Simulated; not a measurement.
**MgO (slab): density, localisation and related maps**

```cif
data_structure
_symmetry_space_group_name_H-M 'P 1'
_symmetry_Int_Tables_number 1
_cell_length_a 3.0078
_cell_length_b 3.0078
_cell_length_c 27.7611
_cell_angle_alpha 90.000
_cell_angle_beta 90.000
_cell_angle_gamma 90.000
_cell_volume 251.15
loop_
_atom_site_label
_atom_site_type_symbol
_atom_site_fract_x
_atom_site_fract_y
_atom_site_fract_z
_atom_site_occupancy
Mg1 Mg 0.50000 0.50000 0.27102 1
O1 O 0.00000 0.00000 0.26925 1
Mg2 Mg 0.00000 0.00000 0.34661 1
O2 O 0.50000 0.50000 0.34690 1
Mg3 Mg 0.50000 0.50000 0.42341 1
O3 O 0.00000 0.00000 0.42337 1
Mg4 Mg 0.00000 0.00000 0.50000 1
O4 O 0.50000 0.50000 0.50000 1
Mg5 Mg 0.50000 0.50000 0.57659 1
O5 O 0.00000 0.00000 0.57663 1
Mg6 Mg 0.00000 0.00000 0.65339 1
O6 O 0.50000 0.50000 0.65310 1
Mg7 Mg 0.50000 0.50000 0.72898 1
O7 O 0.00000 0.00000 0.73075 1
```

All numbers below come from an electronic-structure code, DFT PBE, scalar-relativistic, plane waves, PAW.

Core electrons are frozen (PAW), and the valence fields are smoothed inside the atomic spheres.

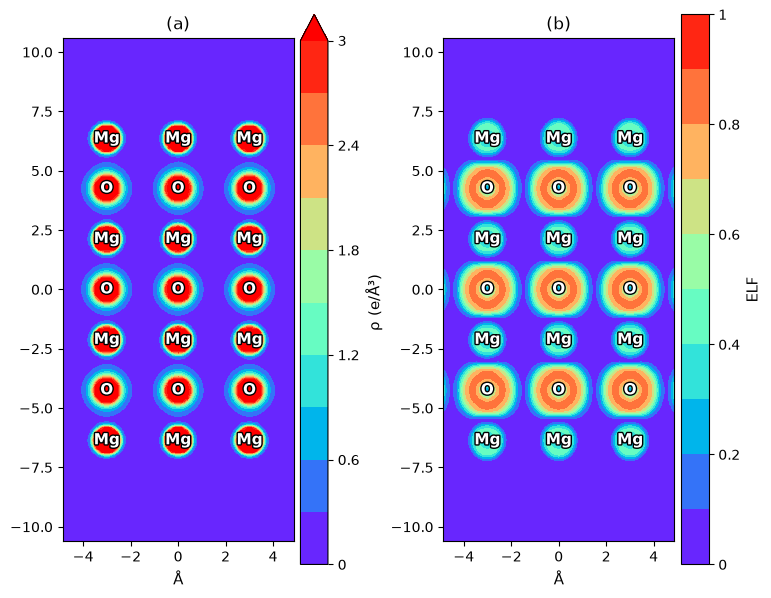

Figure 1. (a) valence charge density (pseudo); (b) ELF on the (100) plane of the calculation cell, a cut from vacuum to vacuum.

What do the fields say about this system?

Atoms in the plane: Mg and O. Mg–O (2.11 Å): ρ is about 0.33 e/Å³ halfway; the ELF peaks at about 0.85 in the valence shell of O, 0.7 Å from its nucleus, and is about 0.35 at the midpoint; a largely ionic contact. Mg–O (2.12 Å): the density is about 0.33 e/Å³ at the midpoint; the ELF peaks at about 0.85 in the valence shell of O, 0.7 Å from its nucleus, and is about 0.35 at the midpoint (an ionic contact with no shared pair). The density dies away to nearly zero in the vacuum.

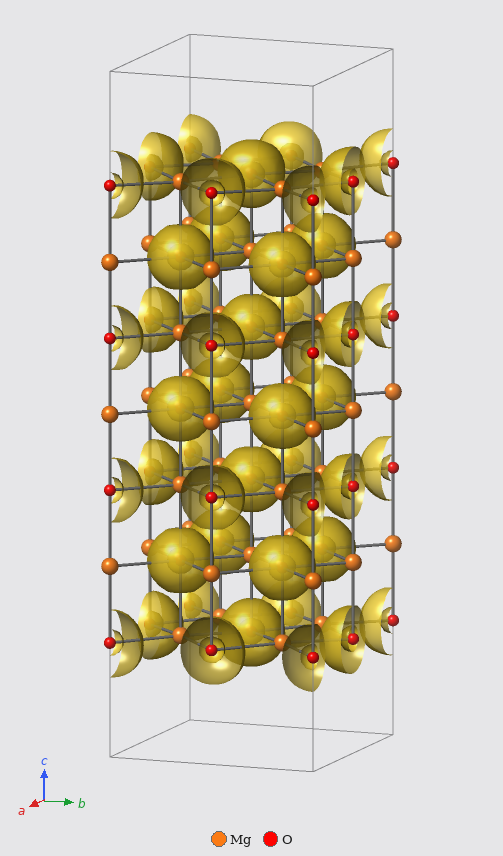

Figure 2. Isosurface of the ELF at 0.7 (yellow), seen slightly off an axis. Only the valence region is drawn (cores and ρ < 0.01 e/Å³ removed). Sticks mark near contacts.

Describe the localisation domains.

At this value the surface marks out seven regions wrapped around O (the valence shell of each), counted in one cell of 14 atoms. Counts are for one cell; the picture repeats the cell along the surface.


 Mg–O (2.15 Å): the ELF peaks at about 0.80 in the valence shell of O, 0.7 Å from its nucleus, and is about 0.35 at the midpoint (a largely ionic contact).

Does the calculation give a band gap?

It is gapped, with a Kohn–Sham gap of 3.6 eV on the k-point mesh, an upper bound to the gap of this method.

Cost: a run of the PBE relaxation behind this (14 atoms in its input) took 2.7 min of wall time on one thread of Arm Neoverse V1, with a peak memory of 0.53 GiB. Command: `dft run input.yaml --threads 1 --pin off --max-ram 2560MiB --backend cpu --events-out ev --progress --plain --runs-dir out`. The host was shared, so the time is rough. The program was a development build.
